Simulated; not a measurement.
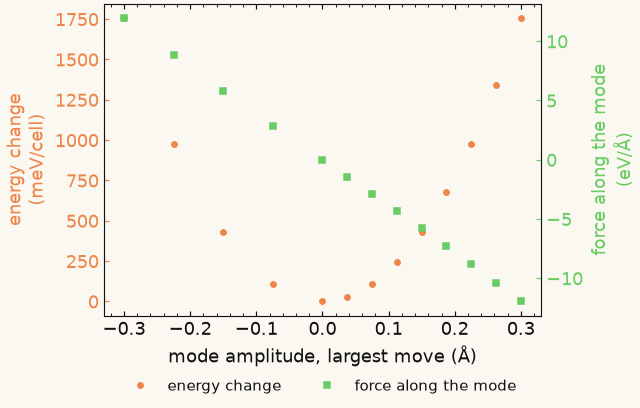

The plot gives the computed energy change and force along the mode against mode amplitude for Al₂O₃, space group R-3c (No. 167).

Structure:
```xyz
10
Lattice="2.3796 1.3738 4.3316 -2.3796 1.3738 4.3316 0.0000 -2.7477 4.3316" Properties=species:S:1:pos:R:3 pbc="T T T"
Al    0.0000    0.0000   11.0706
Al    0.0000    0.0000    8.4218
Al    0.0000    0.0000    1.9243
Al    0.0000    0.0000    4.5731
O    -0.9214   -1.3738    5.4145
O     1.6505   -0.1111    5.4145
O    -0.7291    1.4849    5.4145
O     0.9214    1.3738    7.5804
O    -1.6505    0.1111    7.5804
O     0.7291   -1.4849    7.5804
```

Displacement pattern for amplitude 1 (x, y, z for each atom, in the order of the cell):
```tsv
atom	x	y	z
Al1	0.00	0.00	-1.00
Al2	0.00	0.00	-1.00
Al3	0.00	0.00	1.00
Al4	0.00	0.00	1.00
O5	0.00	-0.16	0.05
O6	0.14	0.08	0.05
O7	-0.14	0.08	0.05
O8	0.00	0.16	-0.05
O9	-0.14	-0.08	-0.05
O10	0.14	-0.08	-0.05
```

Method: a normal mode of the cell frozen into a crystal at growing amplitude, by plane-wave density functional theory with PAW datasets, free energies less that of the undisturbed cell; scalar-relativistic. Level: r2SCAN, no spin polarisation.

- wave cutoff: 500 eV
- k mesh: 6×6×6
- occupations: Gaussian
- smearing width: 0.05 eV
- k shift: (0, 0, 0) (mesh steps)
- start: relaxed

The points at mode amplitude −0.225, −0.075, 0.15 and 0.3 follow from computed ones by symmetry.

### Is the starting structure at a minimum along this coordinate?

Yes: the energy rises on both sides of the starting structure, which is therefore a minimum along this path.

### What does the force along the mode do across the range?

It falls from 12.0 eV/Å at mode amplitude −0.3000 Å to −12.0 eV/Å at 0.3000 Å, and changes sign near 0.000 Å.

### What does the calculation give for the harmonic force constant k (E = k x²/2 near the start)?

38.1 eV/Å².

### What does the calculation give for the phonon wavenumber?

306 cm⁻¹.

Timing: 9 of the runs behind this (r2SCAN single point; inputs of 10 atoms) took 3.2 to 4.1 s of wall time each (median 3.3 s), on 2 threads of AMD EPYC 9R45 (Zen 5). Launch command: `dft run input.yaml --threads 2 --pin off --max-ram 5120MiB --backend cpu --events-out ev --progress --plain --runs-dir out`. The hosts were shared with other jobs. The program was a development build.
